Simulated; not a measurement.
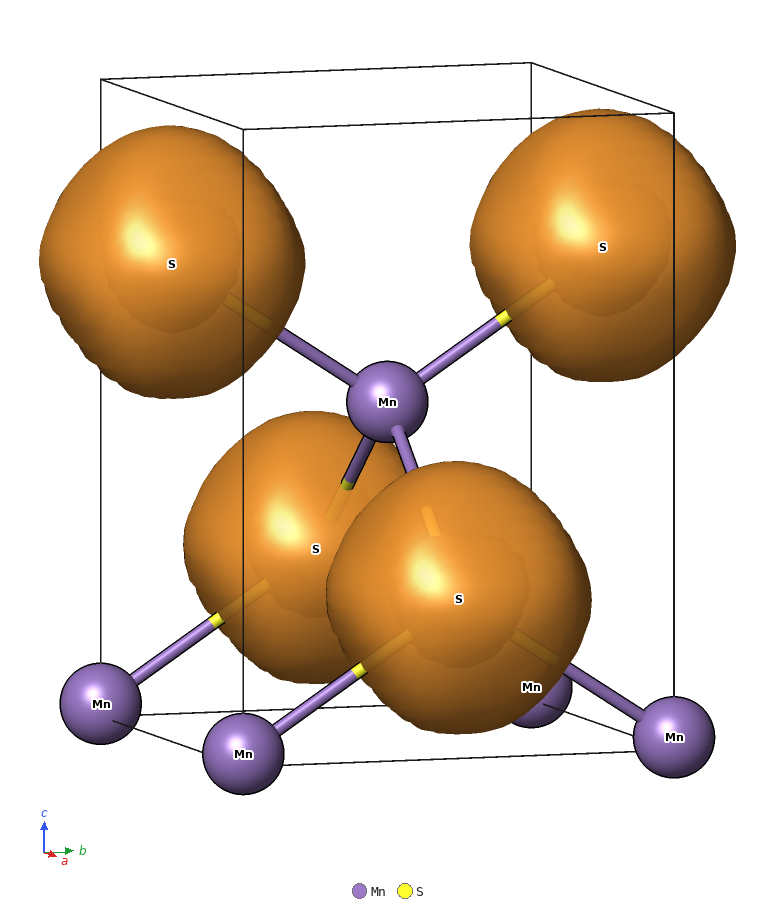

The picture shows: MnS. Isosurface of the ELF at 0.75 (orange), seen slightly off an axis. Only the valence region is drawn (cores and ρ < 0.01 e/Å³ removed). Sticks mark near contacts.

Space group Imm2; changed on purpose from its base cell (all Mn atoms moved +0.113 Å, as atom 1 along Cartesian [1 0 0]); not relaxed (largest force 0.6 eV/Å); computed pressure about 2 GPa in this cell; spin-polarised.

Level of theory: DFT r2SCAN, scalar-relativistic, plane waves, PAW.

Core electrons are frozen (PAW), and the valence fields are smoothed inside the atomic spheres.

### What do the ELF domains correspond to?

The ELF exceeds this value in two regions wrapped around S (the valence shell of each), counted in one cell of 4 atoms. Any copies at cell faces, edges or corners count once.

Values along some short contacts:
Mn–S (2.36 Å): the ELF peaks at about 0.90 in the valence shell of S, 0.8 Å from its nucleus, and is about 0.50 at the midpoint. Mn–S (2.49 Å): the ELF peaks at about 0.90 in the valence shell of S, 0.8 Å from its nucleus, and is about 0.50 at the midpoint.

The r2SCAN single point behind this (2 atoms in its input) took 1.9 min (wall time) on one thread of Arm Neoverse V1, with a peak memory of 0.71 GiB. Launch command: `dft run input.yaml --threads 1 --pin off --max-ram 2560MiB --backend cpu --events-out ev --progress --plain --runs-dir out`. The host was shared, so the time is rough. The program was a development build.
